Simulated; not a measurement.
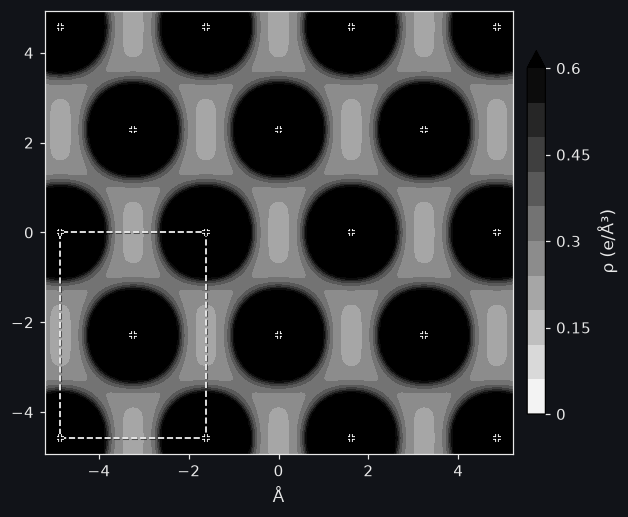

The valence electron density on a plane through atoms (crosses mark nuclei in the plane).

These are results of DFT PBEsol, scalar-relativistic, plane waves, PAW, not measurements.

Candidates:
A. AlNi₂, a = 3.97 Å, b = 3.97 Å, c = 4.91 Å, α = 90.00°, β = 90.00°, γ = 120.00°. Space group P3m1; a structure from a database of computed crystals, not necessarily the ambient phase; changed on purpose from its base cell (all Ni atoms moved -0.100 Å, as atom 3 along Cartesian [0 0 1]); not relaxed (largest force 0.7 eV/Å); computed without spin polarisation.
B. Nb, a = 3.24 Å, b = 3.24 Å, c = 3.24 Å, α = 90.00°, β = 90.00°, γ = 90.00°. Space group Im-3m; changed on purpose from its base cell (volume × 0.97); computed pressure about 6 GPa in this cell; computed without spin polarisation.
C. VIr₃, a = 3.81 Å, b = 3.81 Å, c = 3.81 Å, α = 90.00°, β = 90.00°, γ = 90.00°. Space group Pm-3m; computed pressure about −5 GPa in this cell; computed without spin polarisation.

Which system is this?

Answer. Candidate B: Nb on the (101) plane of the conventional cell, which holds Nb. Nb–Nb (2.81 Å): the density is about 0.31 e/Å³ at the midpoint.

Cost: 3 timed runs behind this (PBEsol single point) took 6.2 to 55 s of wall time each, on one thread of various AMD EPYC and Arm Neoverse processors. Launch command: `dft run input.yaml --threads 1 --pin off --max-ram 2560MiB --backend cpu --events-out ev --progress --plain --runs-dir out`. The hosts were shared with other jobs. The program was a development build.
